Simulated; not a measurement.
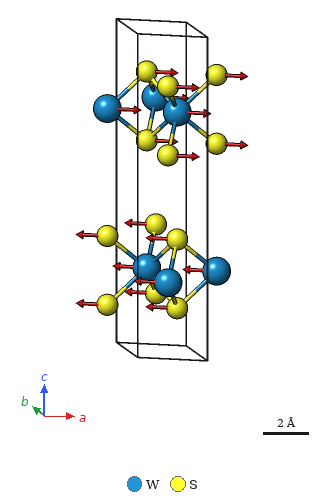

Phonons of crystalline WS2, space group P6₃/mmc (No. 194), at the zone centre. The optical levels lie at 4 (×2), 8, 287 (×4), 344 (×4), 407 (×2), 426 (×2) cm⁻¹. One mode is drawn. Displacements are drawn as red arrows; their common scale and sign are arbitrary. The picture is a ball-and-stick view of the cell of the calculation, seen slightly off an axis.

All numbers below come from DFT PBE, scalar-relativistic, plane waves, PAW. Set-up: plane-wave cutoff 420 eV; k-point mesh 12 × 12 × 2; occupations gaussian; smearing width 0.05 eV; no spin polarisation.

Frequencies are those without the non-analytic (LO–TO) term.

To which level does it belong?

Answer. The level at 4 cm⁻¹. This is the E₂g mode (doubly degenerate; one member of the set is drawn), the lowest optical level, Raman-active by symmetry. All motion is along a; whole layers move rigidly against one another; the kinetic energy is shared as W 74 %, S 26 %. The frequency is so near zero that its sign isn't certain.

Limits of the set-up: without a dispersion correction the spacing of layers or molecules that only dispersion holds together is unreliable.

Timing: a run of the PBE phonon calculation behind this took 1.8 min on 2 threads of Intel Xeon at 2.5 GHz (Skylake/Cascade Lake), with a peak memory of 0.77 GiB. Launch command: `dft run input.yaml --threads 2 --pin off --max-ram 5120MiB --backend cpu --events-out ev --progress --plain --runs-dir out`. The host was shared, so the time is rough. The program was a development build.
